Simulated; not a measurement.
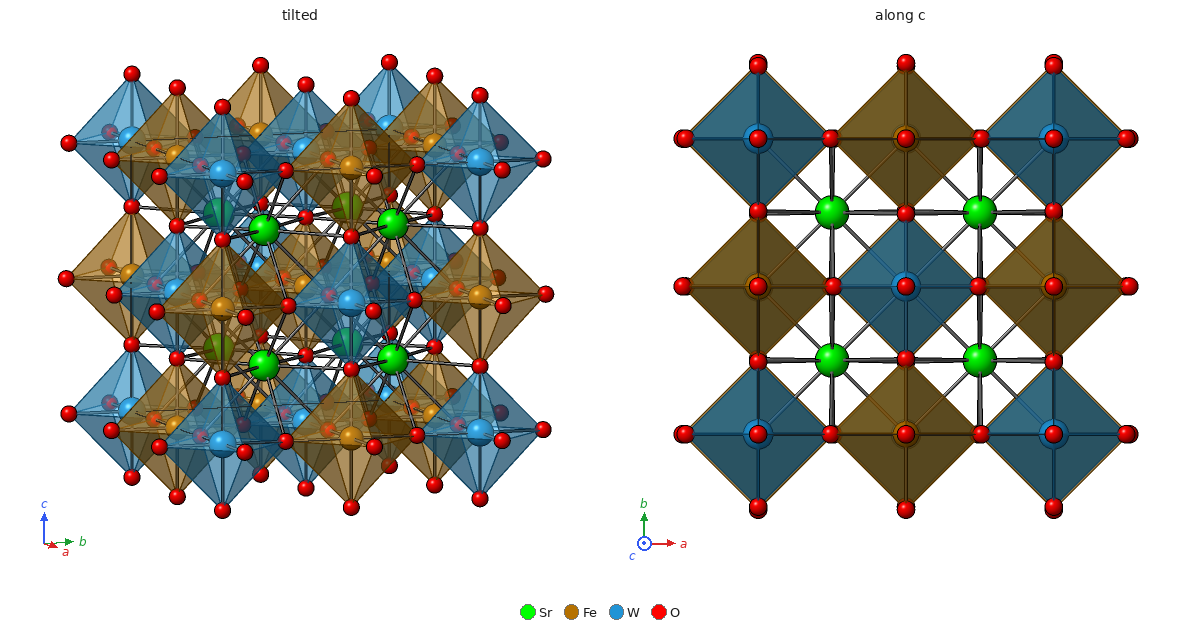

View slightly off an axis and along the c axis, drawn as a polyhedral model. The frame is the conventional unit cell; atoms at its boundary are shown with their periodic copies. A few atoms beyond the faces are included.

The cell is given by a = 8.04 Å, b = 8.04 Å, c = 8.04 Å, α = 90.00°, β = 90.00°, γ = 90.00°.

Treated as bonds: Fe–O up to 2.57 Å, O–Sr up to 3.39 Å, O–W up to 2.48 Å (cut-off distances).

The composition is Sr2FeWO6.

Q: What are the crystal system and the lattice centring?

A: Face-centred cubic.

Q: Describe the coordination of Sr.

A: Twelve O in a cuboctahedral arrangement at about 2.8 Å.

Q: How are the polyhedra built and linked?

A: The polyhedra are FeO6 octahedra and WO6 octahedra; they share corners.

The structure comes from a structure listed in the Materials Project. Earlier steps of the study, as a rule a relaxation of our own, may have changed the cell and positions, so they can lie some per cent off the listed ones. The program was used for an electronic-structure calculation on it.

At this level of theory the run's own cell isn't at rest (stretched, at -10 GPa and force components up to 0.8 eV/Å), so its distances can differ from those at equilibrium, the more so the softer the solid.

Timing: the PBEsol single point behind this (10 atoms in its input) took 11 s of wall time on one thread of Intel Xeon Platinum 8488C (Sapphire Rapids), with a peak memory of 0.54 GiB. The command was `dft run input.yaml --threads 1 --pin off --max-ram 2560MiB --backend cpu --events-out ev --progress --plain --runs-dir out`. The host was shared, and the program was a development build.
